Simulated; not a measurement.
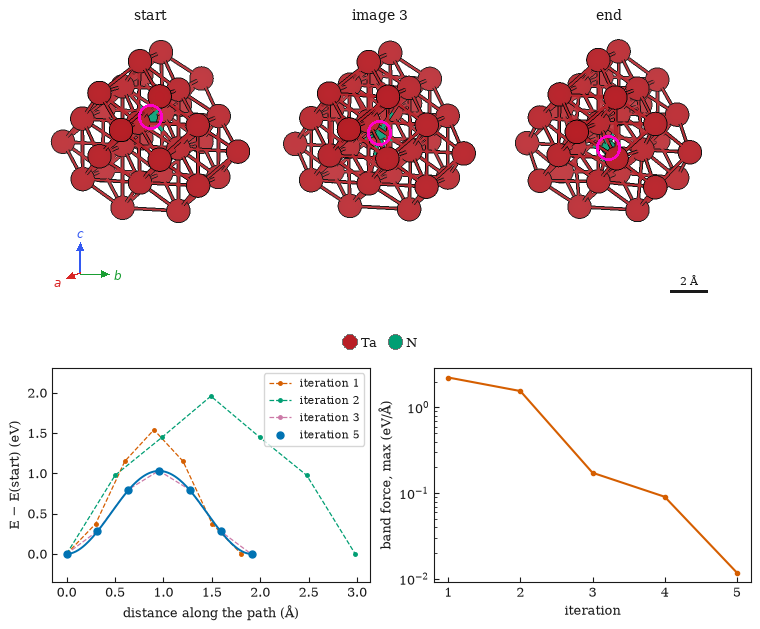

A search for the minimum-energy path of a defect cell of composition Ta16N (17 atoms in the cell) by the nudged elastic band. Images are numbered from 0 (start) to 6 (end). The plot follows the band through its iterations. Style: ball-and-stick. Shown: the atoms within 5.0 Å of the middle of the path, slightly off an axis. The moving atom is ringed, with any periodic copies. Bonds to atoms that aren't drawn are left out.

Computed with an electronic-structure code, DFT PBE, scalar-relativistic, plane waves, PAW. Set-up: plane-wave cutoff 420 eV; k-point mesh 4 × 4 × 4; Gaussian smearing 0.1 eV; 5 movable images; climbing image.

How did the profile develop, and is the result final?

Answer. The run is converged, with reservations. The band converged in 5 iterations. The largest component of the band force went from 2.2 to 0.012 eV/Å. The climbing image converged on the top of the path. Its curvatures weren't checked. The first iteration put the highest image at 1.54 eV. The barrier is about 1.03 eV in both directions, with image 3 at the top; the ends have the same energy.

Limits of the set-up: the cell has an odd number of electrons but was run without spin polarisation; the periodic images lie only 6.6 Å apart, so the values are limited by the cell's size.

The run took 28 min on 4 threads of Arm Neoverse V1, on a shared host, peak memory 4.6 GiB.
